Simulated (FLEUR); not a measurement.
## YSb: 7 runs along one coordinate

System: YSb (2 atoms in the cell).
Method: Kohn-Sham DFT of a periodic cell, PBEsol, all-electron, no spin polarisation (FLEUR MaX-R8.1 (later development tree)).

The 7 runs differ only in the geometry, by an even scaling of the cell at fixed fractional positions. The structure derives from an entry of the Crystallography Open Database.

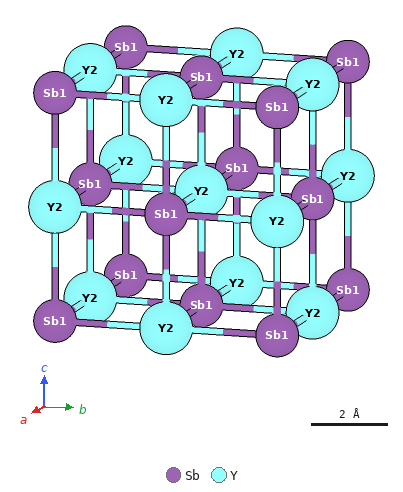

Figure 1. The structure of run 4 (ball-and-stick view of the cell 4 times as large as that of the calculation, set on its symmetry axes, seen slightly off an axis; atoms are numbered from 1 in the order of the input). An atom can appear more than once, as a periodic image.

## Input of run 4
```
<?xml version="1.0" encoding="UTF-8" standalone="no"?>
<fleurInput fleurInputVersion="0.39">
   <comment>
      YSb                                                                                                 
   </comment>
   <calculationSetup>
      <cutoffs Kmax="4.1" Gmax="12.7" GmaxXC="12.7" numbands="0"/>
      <scfLoop itmax="60" minDistance="0.00001" maxIterBroyd="15" imix="Anderson" alpha="0.05" precondParam="0.0" spinf="2.0" sdNocoIR="T"/>
      <coreElectrons ctail="T" frcor="F" kcrel="0" coretail_lmax="0"/>
      <xcFunctional name="PBEs" relativisticCorrections="F"/>
      <magnetism jspins="1"/>
      <soc l_soc="F" theta="0.0" phi="0.0" spav="F"/>
      <expertModes spex="0" secvar="F"/>
      <geometryOptimization l_f="T" forcealpha="1.0" forcemix="BFGS" epsdisp="0.0005" epsforce="0.0002"/>
      <ldaU l_linMix="F" mixParam="0.05" spinf="1.0"/>
   </calculationSetup>
   <cell>
      <bzIntegration valenceElectrons="32.0" mode="hist" fermiSmearingEnergy="0.00183747">
         <kPointListSelection listName="default-1"/>
         <!-- k-points included here -->
         <xi:include xmlns:xi="http://www.w3.org/2001/XInclude" href="kpts.xml"> </xi:include>
      </bzIntegration>
      <!-- symmetry operations included here -->
      <xi:include xmlns:xi="http://www.w3.org/2001/XInclude" href="sym.xml"> </xi:include>
      <bulkLattice scale="1.0">
         <bravaisMatrix>
            <row-1>    0.0000000000000000     5.8487023556370001     5.8487023556370001</row-1>
            <row-2>    5.8487023556370001     0.0000000000000000     5.8487023556370001</row-2>
            <row-3>    5.8487023556370001     5.8487023556370001     0.0000000000000000</row-3>
         </bravaisMatrix>
      </bulkLattice>
   </cell>
   <atomSpecies>
      <species name="Antimony (Sb)" element="Sb" atomicNumber="51">
         <mtSphere radius="2.49" gridPoints="849" logIncrement="0.015"/>
         <atomicCutoffs lmax="10" lnonsphr="10"/>
         <electronConfig flipSpins="F">
            <coreConfig>(1s1/2) (2s1/2) (2p1/2) (2p3/2) (3s1/2) (3p1/2) (3p3/2) (4s1/2) (3d3/2) (3d5/2)</coreConfig>
            <valenceConfig>(4p1/2) (4p3/2) (5s1/2) (4d3/2) (4d5/2) (5p1/2) (5p3/2)</valenceConfig>
            <stateOccupation state="(5p1/2)" spinUp="0.500000" spinDown="0.500000"/>
            <stateOccupation state="(5p3/2)" spinUp="1.000000" spinDown="1.000000"/>
         </electronConfig>
         <energyParameters s="5" p="5" d="5" f="4"/>
         <lo type="SCLO" l="1" n="4" eDeriv="0"/>
         <lo type="SCLO" l="1" n="4" eDeriv="1"/>
         <lo type="SCLO" l="2" n="4" eDeriv="0"/>
         <lo type="SCLO" l="2" n="4" eDeriv="1"/>
         <lo type="SCLO" l="0" n="5" eDeriv="2"/>
         <lo type="SCLO" l="3" n="4" eDeriv="2"/>
      </species>
      <species name="Yttrium (Y)" element="Y" atomicNumber="39">
         <mtSphere radius="2.66" gridPoints="879" logIncrement="0.014"/>
         <atomicCutoffs lmax="10" lnonsphr="10"/>
         <electronConfig flipSpins="F">
            <coreConfig>(1s1/2) (2s1/2) (2p1/2) (2p3/2) (3s1/2) (3p1/2) (3p3/2) (3d3/2) (3d5/2)</coreConfig>
            <valenceConfig>(4s1/2) (4p1/2) (4p3/2) (5s1/2) (4d3/2) (4d5/2)</valenceConfig>
            <stateOccupation state="(4d3/2)" spinUp="0.200000" spinDown="0.200000"/>
            <stateOccupation state="(4d5/2)" spinUp="0.300000" spinDown="0.300000"/>
         </electronConfig>
         <energyParameters s="5" p="5" d="4" f="4"/>
         <lo type="SCLO" l="0" n="4" eDeriv="0"/>
         <lo type="SCLO" l="1" n="4" eDeriv="0"/>
         <lo type="SCLO" l="1" n="4" eDeriv="1"/>
         <lo type="SCLO" l="2" n="4" eDeriv="2"/>
         <lo type="SCLO" l="3" n="4" eDeriv="2"/>
      </species>
   </atomSpecies>
   <atomGroups>
      <atomGroup species="Antimony (Sb)">
         <relPos label="                   1">.0000000000 .0000000000 .0000000000</relPos>
         <force calculate="T" relaxXYZ="TTT"/>
      </atomGroup>
      <atomGroup species="Yttrium (Y)">
         <relPos label="                   2">1.000/2.000 1.000/2.000 1.000/2.000</relPos>
         <force calculate="T" relaxXYZ="TTT"/>
      </atomGroup>
   </atomGroups>
   <output dos="F" band="F" slice="F">
      <checks vchk="F" cdinf="F"/>
      <bandDOS minEnergy="-.5*Htr" maxEnergy="0.5*Htr" sigma="0.015" storeEVData="T"/>
      <vacuumDOS vacdos="F" integ="F" star="F" nstars="0" locx1="0.0" locy1="0.0" locx2="0.0" locy2="0.0" nstm="0" tworkf="0.0"/>
      <unfoldingBand unfoldBand="F" supercellX="1" supercellY="1" supercellZ="1"/>
      <plotting iplot="0" polar="F">
         <plot TwoD="T" vec1="  1.0  0.0  0.0" vec2="  0.0  1.0  0.0" vec3="  0.0  0.0  1.0" zero="  0.0  0.0  0.0" file="plot"/>
      </plotting>
      <chargeDensitySlicing numkpt="0" minEigenval="0.0" maxEigenval="0.0" nnne="0" pallst="F"/>
      <specialOutput eonly="F"/>
      <moessbauerParams electricFieldGradient="T" isomerShift="T" coreHyperfine="T" valenceHyperfine="T"/>
      <magneticCircularDichroism mcd="F" energyLo="-10.0" energyUp="0.0"/>
   </output>
  <!-- We include the file relax.xml here to enable relaxations (see documentation) -->
  <xi:include xmlns:xi="http://www.w3.org/2001/XInclude" href="relax.xml"> <xi:fallback/> </xi:include>
</fleurInput>
```

Command:
```bash
inpgen -f crystal.txt -profile fastHighL; fleur_MPI
```

Lattice vectors (Å) and fractional positions of run 4:
```
   0.000000    3.095000    3.095000
   3.095000    0.000000    3.095000
   3.095000    3.095000    0.000000
Sb  0.000000  0.000000  0.000000
Y   0.500000  0.500000  0.500000
```

Run 3 has the same physical settings and fractional positions; its lattice vectors (Å) are:
```
   0.000000    3.074228    3.074228
   3.074228    0.000000    3.074228
   3.074228    3.074228    0.000000
```

## Results, with one run withheld

```tsv
run	volume per atom (Å³)	free energy per atom, from the lowest run given (meV)
1	27.868	4.15
2	28.461	0.00
3	29.054	?
4	29.647	6.78
5	30.240	16.73
6	30.833	30.44
7	31.426	47.62
```

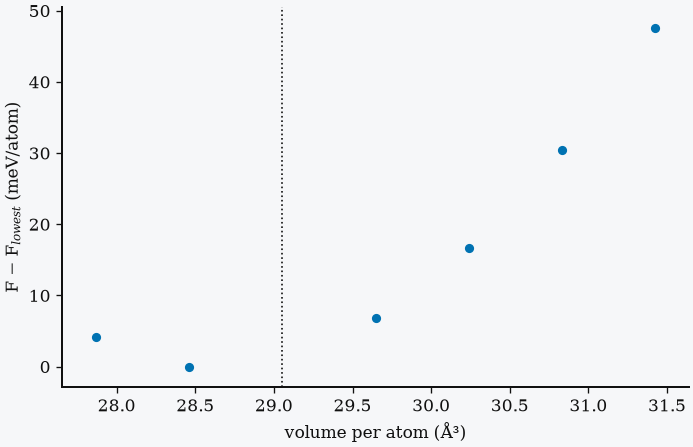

Figure 2. Free energy per atom of the runs given; the dotted line marks run 3.

Fit the runs given and predict run 3.

A cubic polynomial in V^(−2/3) (the Birch–Murnaghan form), fitted to the 6 runs given, misses them by at most 0.02 meV per atom. With x = V^(−2/3) − 0.10427 Å⁻², it reads F = 7.5069 − 5967.4 x + 1.1541e+06 x² + 2.9969e+05 x³ (meV per atom). At run 3 it gives 1.05 meV per atom, and the run itself gives 1.06. The fit has its minimum at 28.630 Å³ per atom, where V d²F/dV² gives 65.7 GPa: the bulk modulus at this level, since symmetry fixes the shape and the positions.

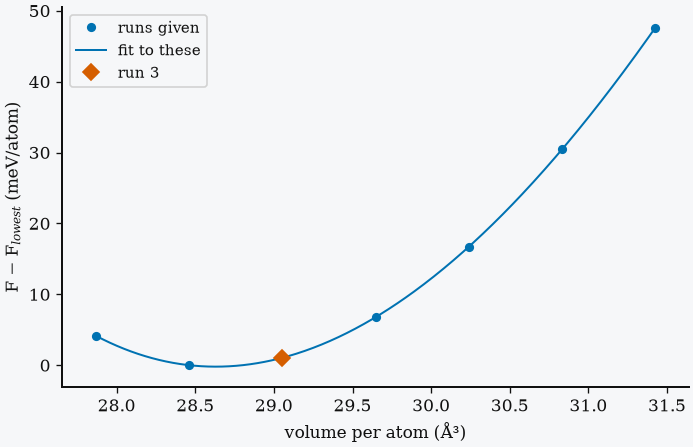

Figure 3. The fit and the withheld run.

## Output (run 3)
```
Welcome to FLEUR        (www.flapw.de)
      MaX-Release 8.1          (www.max-centre.eu)

 ========== k-point set info ==========
 Selected k-point list: default-1
 k-point list type: mesh
 8 x 8 x 8
 Number of k points: 29

 ------------Calculation Setup---------------------------
 Number of MPI-tasks      :            1
 Number of PE/node        :            1
 Number of OMP-threads    :            1
 Most efficient MPI parallelization for:
           1          29
 Additional eigenvalue parallelization possible
 Number of basis functions:          553
 Approximate size of matrices (H+S) per k-point:         0.005 GB
 --------------------------------------------------------

 Iteration:     1   Distance:       4.73468011 me/bohr^3

 Iteration:     2   Distance:       4.41345368 me/bohr^3

 Iteration:     3   Distance:       2.05720061 me/bohr^3

 Iteration:     4   Distance:       1.03615443 me/bohr^3

 Iteration:     5   Distance:       0.77873331 me/bohr^3

 Iteration:     6   Distance:       0.08546775 me/bohr^3

 Iteration:     7   Distance:       0.05926703 me/bohr^3

 Iteration:     8   Distance:       0.02088028 me/bohr^3

 Iteration:     9   Distance:       0.00352825 me/bohr^3

 Iteration:    10   Distance:       0.00346031 me/bohr^3

 Iteration:    11   Distance:       0.00024970 me/bohr^3

 Iteration:    12   Distance:       0.00019635 me/bohr^3

 Iteration:    13   Distance:       0.00006310 me/bohr^3

 Iteration:    14   Distance:       0.00000320 me/bohr^3

 ********************************************************************
 Run finished successfully
 Stop message:
   all done
 ********************************************************************
```

Wall times with 2 atoms in the input: PBEsol equation of state (6 runs), 51 to 64 s each; PBEsol single point, 82 s. They ran on one thread of Arm Neoverse V1. Each time covers all that its run computed. The hosts were shared with other jobs, which can slow a run.
